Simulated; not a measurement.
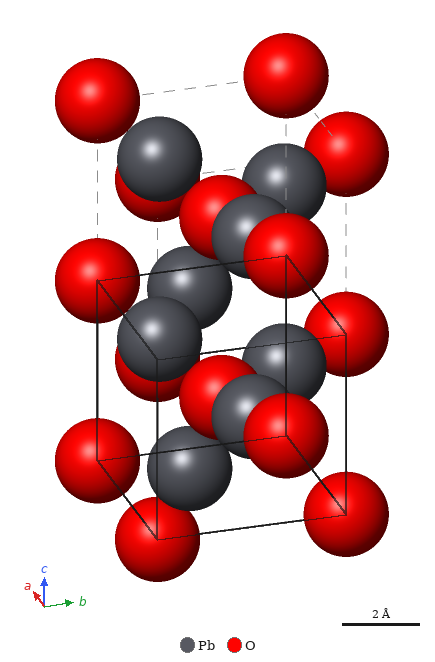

A space-filling picture of a crystal structure, seen from a general direction. The picture spans 1×1×2 cells, one conventional unit cell being drawn with solid lines. Cell: a = 5.156 Å, b = 5.156 Å, c = 5.156 Å, α = 90.00°, β = 90.00°, γ = 90.00°.

Chemical formula Pb2O. It is primitive cubic, space group Pn-3m (No. 224). Prototype: cuprite (Cu₂O) type. Content of the cell: 4 Pb, 2 O (Z = 2). Pb is linked to two O in a linear arrangement at about 2.2 Å. The O atoms are each bonded to four Pb in a tetrahedral arrangement at about 2.2 Å.

The structure comes from a structure as deposited in the Crystallography Open Database. The cell was then strained or its atoms displaced on purpose. It was run through an electronic-structure code as a DFT input.

At this level of theory the run's own cell isn't at rest (compressed, at 9 GPa), so its distances can differ from those at equilibrium, the more so the softer the solid.

Timing: the PBEsol single point behind this (6 atoms in its input) took 17 s of wall time on one thread of Arm Neoverse V2, with a peak memory of 0.49 GiB. The host was shared, and the program was a development build.
